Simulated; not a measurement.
# Pt: 5 runs along one coordinate

System: Pt (P6₃/mmc, 2 atoms in the cell).
Method: DFT LDA, scalar-relativistic, plane waves, PAW, no spin polarisation.

The 5 runs differ only in the geometry, by an even scaling of the cell at fixed fractional positions. The structure derives from a Materials Project entry.

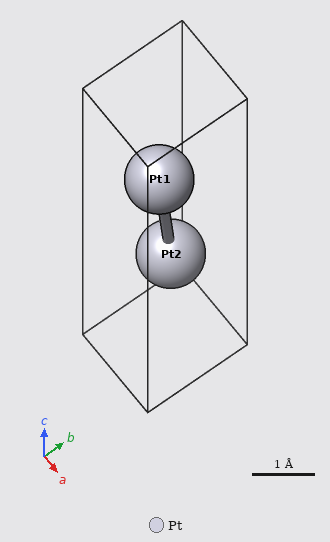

Figure 1. The structure of run 3 (ball-and-stick view of the cell of the calculation, seen at an oblique angle; atoms are numbered from 1 in the order of the input).

**Input of run 3**
```yaml
crystal:
  lattice:
    - [2.6857160603, 0.0, 0.0]
    - [-1.3428580301, 2.3258983356, 0.0]
    - [0.0, 0.0, 4.6385750967]
  atoms:
    - { symbol: Pt, position: [0.6666666667, 0.3333333333, 0.75] }
    - { symbol: Pt, position: [0.3333333333, 0.6666666667, 0.25] }
basis:
  ecutwfc: 420
kpoints:
  mp_grid: { grid: [18, 18, 10] }
hamiltonian:
  xc: lda
scf:
  occupations: { method: gaussian, width: 0.15 }
output:
  forces: true
  stress: true
  eigenvalues: true
```

Command:
```bash
dft run input.yaml --threads 1 --pin off --max-ram 2048MiB --backend cpu --events-out ev --progress --plain --runs-dir out
```

Lattice vectors (Å) and fractional positions of run 3:
```
   2.685716    0.000000    0.000000
  -1.342858    2.325898    0.000000
   0.000000    0.000000    4.638575
Pt  0.666667  0.333333  0.750000
Pt  0.333333  0.666667  0.250000
```

Run 2 differs from it as follows:
```diff
-    - [2.6857160603, 0.0, 0.0]
-    - [-1.3428580301, 2.3258983356, 0.0]
-    - [0.0, 0.0, 4.6385750967]
+    - [2.6629672301, 0.0, 0.0]
+    - [-1.331483615, 2.3061972707, 0.0]
+    - [0.0, 0.0, 4.5992849577]
```

**Results, with one run withheld**

| run | volume per atom (Å³) | free energy per atom, from the lowest run given (meV) | pressure (GPa) |
| --- | --- | --- | --- |
| 1 | 13.768 | 80.46 | 28.17 |
| 2 | 14.123 | ? | ? |
| 3 | 14.488 | 1.09 | 8.18 |
| 4 | 15.228 | 0.00 | −6.91 |
| 5 | 15.611 | 24.10 | −13.04 |

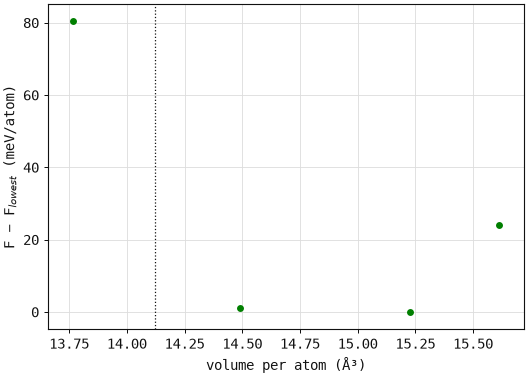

Figure 2. Free energy per atom of the runs given; the dotted line marks run 2.

Estimate the energy of run 2 from the others.

A quadratic polynomial in V^(−2/3) (the Birch–Murnaghan form), fitted to the 4 runs given, misses them by at most 0.42 meV per atom. With x = V^(−2/3) − 0.16630 Å⁻², it reads F = −7.4151 + 2158.8 x + 1.1726e+06 x² (meV per atom). At run 2 it gives 30.66 meV per atom, and the run itself gives 30.14. The slope of the fit gives a pressure −dF/dV of 17.52 GPa there, and the run prints 17.56 GPa. The fit has its minimum at 14.869 Å³ per atom, where V d²F/dV² gives 307 GPa. Cell shape and fractional positions are held, so this is the stiffness under even scaling; the relaxed bulk modulus wasn't computed.

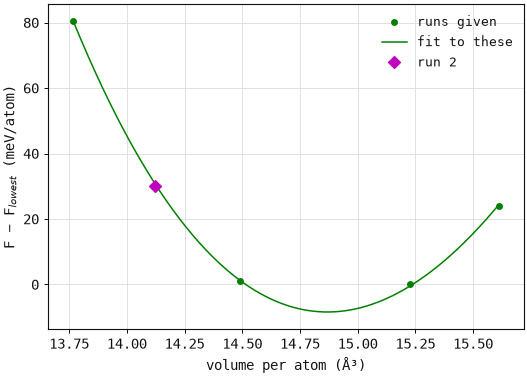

Figure 3. The fit and the withheld run.

**Output, shortened to warnings, some set-up lines, iterations and results (run 2)**
```
Basis set: ecut = 420 eV, 549 PW (Γ)
Symmetry: 24 space group operations
k-points: 222 of 3240
Initial density: superposition of atomic densities (neutral atoms: chi_scale 0, normalization atom), corrected by the library's trained network
[...]
SCF iter   1: F=—  HF=-24489.791127 eV  |F-HF|=—  |Δ(HF+E_count)|=         —  Δρ=9.87e-3  dr2=1.15e-2  ethr=1.77e-3  ⟨swp⟩=4.9  Hψ=19164  notcnv=0
SCF iter   2: F=—  HF=-24489.790257 eV  |F-HF|=—  |Δ(HF+E_count)|=   8.70e-4  Δρ=4.92e-3  dr2=2.87e-3  ethr=3.19e-5  ⟨swp⟩=2.0  Hψ=7884  notcnv=0
SCF iter   3: F=—  HF=-24489.789534 eV  |F-HF|=—  |Δ(HF+E_count)|=   7.23e-4  Δρ=5.83e-4  dr2=4.62e-5  ethr=7.99e-6  ⟨swp⟩=2.2  Hψ=7051  notcnv=0
SCF iter   4: F=—  HF=-24489.789531 eV  |F-HF|=—  |Δ(HF+E_count)|=   3.17e-6  Δρ=9.62e-5  dr2=2.09e-6  ethr=1.28e-7  ⟨swp⟩=2.4  Hψ=8512  notcnv=0
SCF iter   5: F=-24489.789531 eV  HF=-24489.789531 eV  |F-HF|=3.56e-8  |Δ(HF+E_count)|=   3.64e-7  Δρ=2.20e-5  dr2=8.35e-8  ethr=5.80e-9  ⟨swp⟩=1.7  Hψ=6492  notcnv=0
SCF iter   6: F=-24489.789531 eV  HF=-24489.789531 eV  |F-HF|=9.28e-10  |Δ(HF+E_count)|=   2.21e-8  Δρ=4.96e-6  dr2=3.62e-9  ethr=2.32e-10  ⟨swp⟩=2.5  Hψ=17674  notcnv=0
SCF 1 converged in 6 iterations: F = -24489.789531 eV  dr2 = 3.62e-9
SCF converged after 6 iterations
Free energy (F): -24489.789531 eV
Harris-Foulkes:  -24489.789531 eV  (|F-HF|=9.28e-10)
Internal energy: -24489.753170 eV  (E = F + TS)
E sigma→0 (E₀):  -24489.771350 eV
Entropy (-TS):   -0.036360 eV (-18.180 meV/atom)
Fermi energy:    25.115144 eV
--- Per-component energies (eV) ---
  E_band       = -206.679342
  E_kinetic    = 1283.188981
  E_local      = -2768.540154  (includes V_loc(G=0)·N_el)
  E_nonlocal   = 414.035811
  E_hartree    = 1032.104136
  E_xc         = -523.488845
  E_vxc        = -609.010060  (∫ρ·V_xc dr)
  E_paw        = -18355.887417  (= ΣΔE_a)
  E_vpaw       = -590.560720  (= ΣTr[D̂ρ^β])
  E_aug_tail   = 0.000335  (compensation charges beyond the density's cutoff)
  E_ewald      = -5572.093757
  E_core_change = 0.927739  (= ΣΔE_core)
  E_smearing   = -0.036360  (= −TS)
  E_closure    = 0.000000  (closes the sum)
  Σ components = -24489.789531   (vs F -24489.789531, Δ=0.00e0)
--- Forces (eV/Å), atoms counted from 1 ---
  atom   1  Pt    -0.00000000    -0.00000000     0.00000000
  atom   2  Pt    -0.00000000     0.00000000     0.00000000
  max |Σ_I F_I| component: 2.78e-17 eV/Å
--- Stress (GPa, compression-positive) ---
       18.401394       0.000000       0.000000
        0.000000      18.401394       0.000000
        0.000000       0.000000      15.883990
  P = ⅓ Tr σ = 17.5623 GPa (175.623 kbar)
```

Notes: Spin–orbit coupling is left out, which matters for Pt.

Run times: 5 timed runs behind this (LDA single point; inputs of 2 atoms) took 4.2 to 5.7 s of wall time each (median 4.8 s), on one thread of AMD EPYC 7R43 (Zen 3). The hosts were shared, and the program was a development build.
